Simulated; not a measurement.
## Electronic structure of Al2Ru in real space

Input

```
crystal:
  lattice:
    - [-3.1218205081, 0.0, 0.0]
    - [0.0, -3.1218205081, 0.0]
    - [0.0, 0.0, 17.8899668331]
  atoms:
    - { symbol: Al, position: [0.0, 0.0, 0.1931134013] }
    - { symbol: Al, position: [0.5, 0.5, 0.9011904617] }
    - { symbol: Al, position: [0.0, 0.0, 0.6651647749] }
    - { symbol: Al, position: [0.5, 0.5, 0.4291390881] }
    - { symbol: Al, position: [0.5, 0.5, 0.2789379722] }
    - { symbol: Al, position: [1.0, 1.0, 0.0429122855] }
    - { symbol: Al, position: [0.5, 0.5, 0.7509893458] }
    - { symbol: Al, position: [1.0, 1.0, 0.514963659] }
    - { symbol: Ru, position: [0.0, 0.0, 0.3540385302] }
    - { symbol: Ru, position: [0.5, 0.5, 0.1180128434] }
    - { symbol: Ru, position: [0.0, 0.0, 0.8260899037] }
    - { symbol: Ru, position: [0.5, 0.5, 0.590064217] }
basis:
  ecutwfc: 500
kpoints:
  mp_grid: { grid: [15, 15, 3] }
hamiltonian:
  xc: r2scan
scf:
  occupations: { method: gaussian, width: 0.15 }
output:
  forces: true
  stress: true
  eigenvalues: true
  write_density: true
  write_potential: true
  elf: true
  volumetric_format: npy
```

Launched as:

```sh
dft run input.yaml --threads 2 --pin off --max-ram 5120MiB --backend cpu --events-out ev --progress --plain --runs-dir out
```

Below, planes, directions and counts refer to the conventional cell (a = 3.12 Å, b = 3.12 Å, c = 17.89 Å, α = 90.00°, β = 90.00°, γ = 90.00°).

Space group P4/nmm; a cell that goes back to a database of computed crystals (as listed there, or changed since), not necessarily the ambient phase; not relaxed (largest force 1.0 eV/Å); computed pressure about −4 GPa in this cell; computed without spin polarisation.

These are results of DFT r2SCAN, scalar-relativistic, plane waves, PAW, not measurements.

In a PAW calculation such maps are meaningful between the atoms, not at the nuclei.

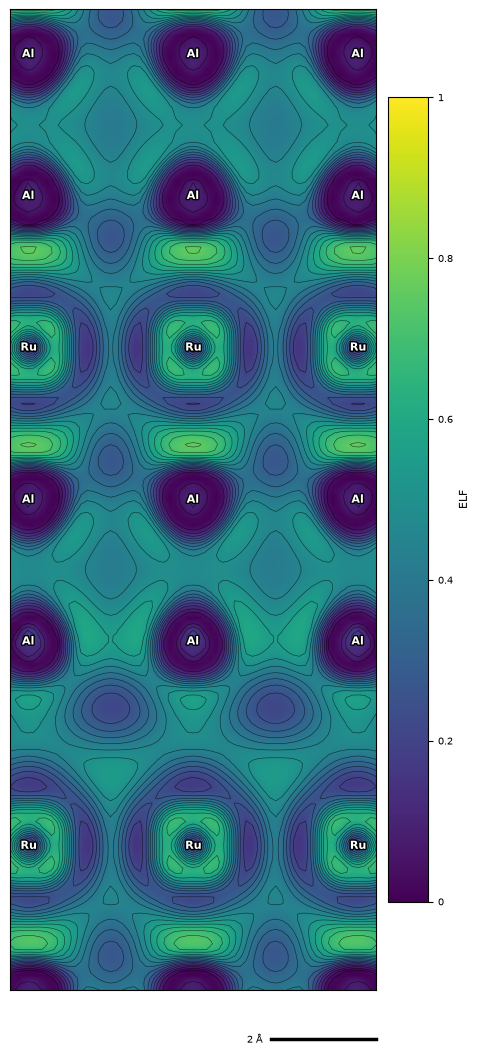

Figure 1. Electron localisation function on the (100) plane of the conventional cell.

Question: What do the fields say about this system?

Answer: Atoms in the plane: Al and Ru. Al–Al (2.69 Å): the ELF is about 0.45 at the midpoint. Al–Ru (2.88 Å): the ELF is about 0.50 at the midpoint. The features right at Ru lie inside the PAW spheres, where the map follows smoothed inner orbitals and isn't to be read closely.

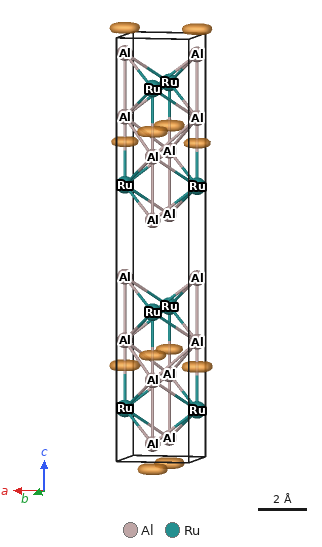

Figure 2. Isosurface of the electron localisation function at 0.65 (orange), seen at an oblique angle. Only the valence region is drawn (cores and ρ < 0.01 e/Å³ removed). Sticks mark near contacts.

Question: What do the ELF domains correspond to?

Answer: The ELF exceeds this value in six lobes of the valence shell of Al pointing towards Ru (polar bonds), counted in one cell of 12 atoms. Any copies at cell faces, edges or corners count once. Along the contacts the grid gives the following. Al–Ru (2.58 Å): the ELF is about 0.40 at the midpoint.

Question: Does the calculation give a band gap?

Answer: It is metallic or semimetallic at this level of theory: no gap opens.

Timing: the r2SCAN single point behind this (12 atoms in its input) took 43 s of wall time on 2 threads of virtual AMD Turin (Zen 5), with a peak memory of 1.2 GiB. The host was shared, so the time is rough. The program was a development build.
